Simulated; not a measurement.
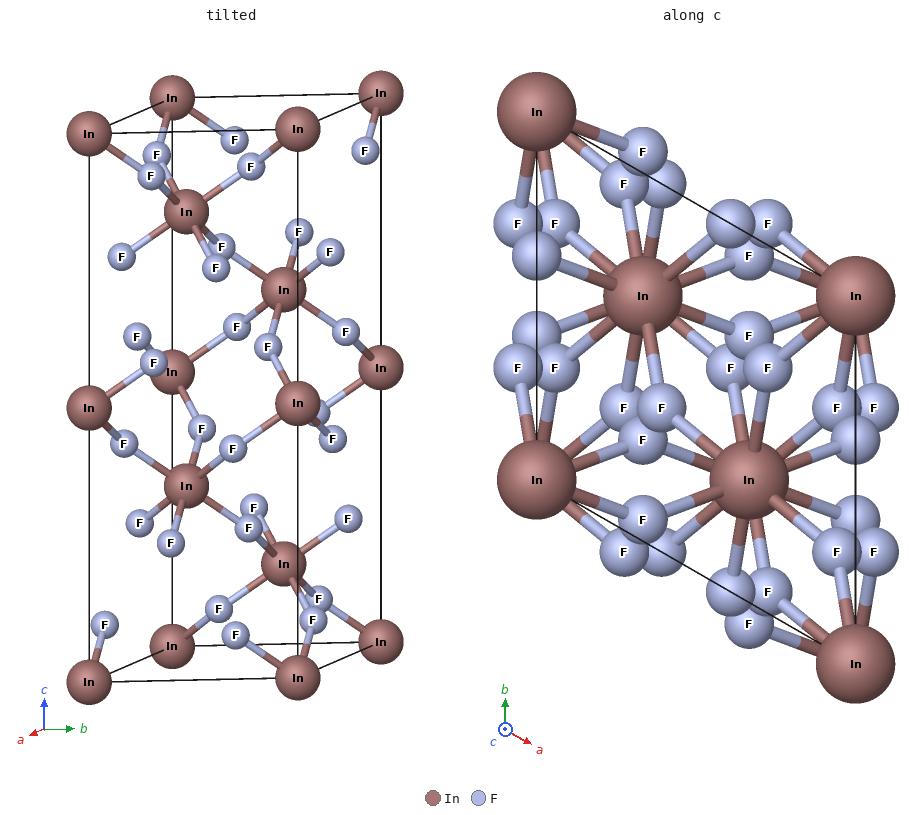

This ball-and-stick model is shown slightly off an axis and along the c axis. The parallelepiped is the conventional unit cell. Cell: a = 5.46 Å, b = 5.46 Å, c = 14.50 Å, α = 90.00°, β = 90.00°, γ = 120.00°.

About the cell: it is a structure as deposited in the Crystallography Open Database, scaled to 102.6 % of the listed volume, and it is unrelaxed. It went into a calculation with the program.

### Caption:

The stoichiometry is InF3. The structure has R-3c (No. 167) symmetry and a rhombohedral (trigonal R) lattice. Cell content: 6 In, 18 F, that is 6 formula units. Each In atom has six F in an octahedral arrangement at about 2.1 Å around it. Around each F lie two In in a bent arrangement at about 2.1 Å. The bonds build a three-dimensional framework.

Run with an electronic-structure code, DFT, PAW plane waves, r2SCAN and these settings: a basis cut at 500 eV, k-points about 0.23 Å⁻¹ apart, Fermi-Dirac smearing of 0.049 eV, no spin polarisation.

### Metal or not?

An insulator at this level, with a gap of 5.15 eV on the k-mesh.

### Give the Bader charge of each element.

In +2.25 e; F -0.75 e.

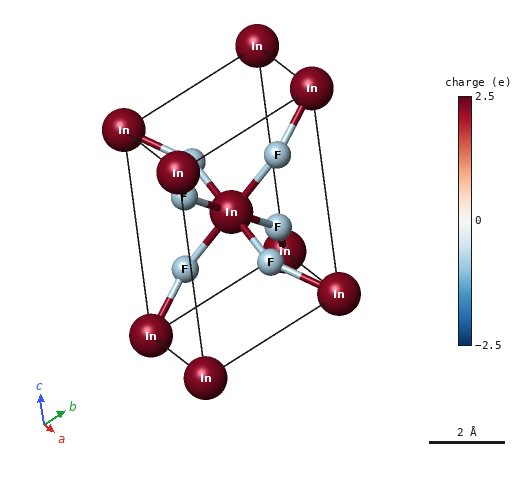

The atoms coloured by those charges. The run's cell of 8 atoms is drawn, so axes and origin can differ from the first picture.

### Are forces and stress small enough to call this relaxed?

No. The largest force is 0.06 eV/Å, on F. The pressure is 0.4 GPa, so the cell would expand.

The run behind this (8 atoms in its input) took 1.9 min of wall time on one thread (processor not recorded). Command: `dft run input.yaml --threads 1 --pin off --max-ram 2560MiB --backend cpu --events-out ev --progress --plain --runs-dir out`. The program was a development build.
